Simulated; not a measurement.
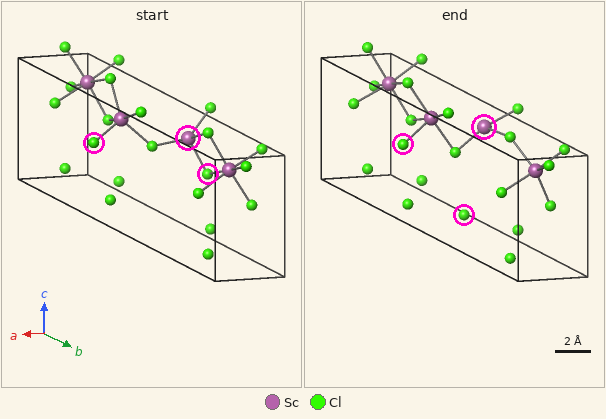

The two relaxed end points of a path for a defect cell of composition Sc$_{4}$Cl$_{11}$ with a Cl vacancy (15 atoms in the cell). The picture is a ball-and-stick view of the simulation cell (origin moved), seen from a free direction. The atoms that move most are ringed. Bonds to atoms that aren't drawn are left out.

Computed with DFT, PAW plane waves, PBE.

The input:
```yaml
crystal:
  lattice:
    - [6.46936167, 0.0, 0.0]
    - [-6.46936167, 11.20526311, -3.42e-06]
    - [0.0, -3.73508587, 6.01541514]
  atoms:
    - { symbol: Sc, position: [0.33615542, 0.3371823, 1.00022033] }
    - { symbol: Sc, position: [0.66643988, 0.16742149, -0.00224751] }
    - { symbol: Cl, position: [0.73688447, 0.079436, 0.23801287] }
    - { symbol: Cl, position: [0.07961754, 0.40651244, 0.23089705] }
    - { symbol: Cl, position: [0.42939172, 0.25248164, 0.23997475] }
    - { symbol: Cl, position: [0.26568227, 0.4200693, 0.76135122] }
    - { symbol: Cl, position: [0.91794169, 0.09415247, 0.76505565] }
    - { symbol: Cl, position: [0.58093715, 0.2489435, 0.76526021] }
    - { symbol: Sc, position: [0.33191011, 0.83116546, 0.99305529] }
    - { symbol: Sc, position: [0.6663794, 0.66671616, 1.71e-05] }
    - { symbol: Cl, position: [0.72938427, 0.57615405, 0.23170668] }
    - { symbol: Cl, position: [0.07975227, 0.90751465, 0.23707276] }
    - { symbol: Cl, position: [0.25951959, 0.92043507, 0.76300733] }
    - { symbol: Cl, position: [0.91219397, 0.59078724, 0.760645] }
    - { symbol: Cl, position: [0.57290397, 0.74337221, 0.76125237] }
kpoints:
  mp_grid: { grid: [3, 2, 2] }
magnetization:
  spin_polarized: false
scf:
  occupations: { method: cold, width: 0.15 }
hamiltonian:
  pseudopotentials: { kind: paw }
  xc: pbe
basis:
  ecutwfc: 420
neb:
  images: 5
  relax_end_points: true
  climbing: true
  f_tol: 0.05
  max_iterations: 40
  order_check: false
  final_atoms:
    - { symbol: Sc, position: [0.33615542, 0.3371823, 1.00022033] }
    - { symbol: Sc, position: [0.66643988, 0.16742149, -0.00224751] }
    - { symbol: Cl, position: [0.73688447, 0.079436, 0.23801287] }
    - { symbol: Cl, position: [0.07961754, 0.40651244, 0.23089705] }
    - { symbol: Cl, position: [0.42939172, 0.25248164, 0.23997475] }
    - { symbol: Cl, position: [0.26568227, 0.4200693, 0.76135122] }
    - { symbol: Cl, position: [0.91794169, 0.09415247, 0.76505565] }
    - { symbol: Cl, position: [0.58093715, 0.2489435, 0.76526021] }
    - { symbol: Sc, position: [0.33191011, 0.83116546, 0.99305529] }
    - { symbol: Sc, position: [0.6663794, 0.66671616, 1.71e-05] }
    - { symbol: Cl, position: [0.72938427, 0.57615405, 0.23170668] }
    - { symbol: Cl, position: [0.07975227, 0.90751465, 0.23707276] }
    - { symbol: Cl, position: [0.42830116, 0.75229547, 0.23812449] }
    - { symbol: Cl, position: [0.91219397, 0.59078724, 0.760645] }
    - { symbol: Cl, position: [0.57290397, 0.74337221, 0.76125237] }
```

Run as
```bash
dft run input.yaml --threads 4 --pin off --max-ram 8192MiB --backend cpu --events-out ev --progress --plain --runs-dir out
```

### What barrier does the band find between them, and by what path?

Forward barrier 1.12 eV, backward barrier 1.17 eV, with image 2 at the top; the reaction energy is −0.06 eV. A Cl atom travels furthest, 3.66 Å from end to end, along [1 −1 −3], on a path that bends up to 0.40 Å away from the straight line. At the highest image its nearest neighbour (Sc) is 2.41 Å away, against 2.39 Å at the start, and the surrounding atoms stand up to 0.68 Å off the mean of their end positions. The band converged in 17 iterations. The largest component of the band force went from 1.2 to 0.036 eV/Å. The climbing image converged on the top of the path. Its curvatures weren't checked.

Energies of the converged images:

```
image  path (Å)  E (eV)
    0      0.00   0.000
    1      1.07   0.318
    2      2.14   1.116
    3      3.31   0.905
    4      4.47   0.880
    5      5.64   0.328
    6      6.80  -0.057
```

The geometry at the top of the path:

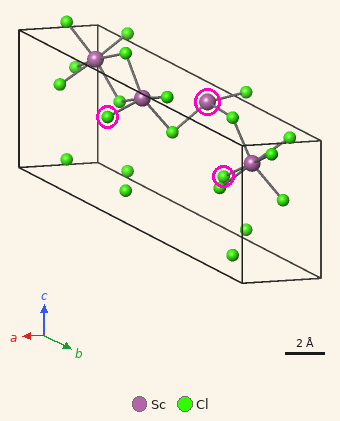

Limits of the set-up: the cell has an odd number of electrons but was run without spin polarisation; the k-point mesh may be coarse for a cell with partly filled bands; the periodic images lie only 6.5 Å apart, so the values are limited by the cell's size.
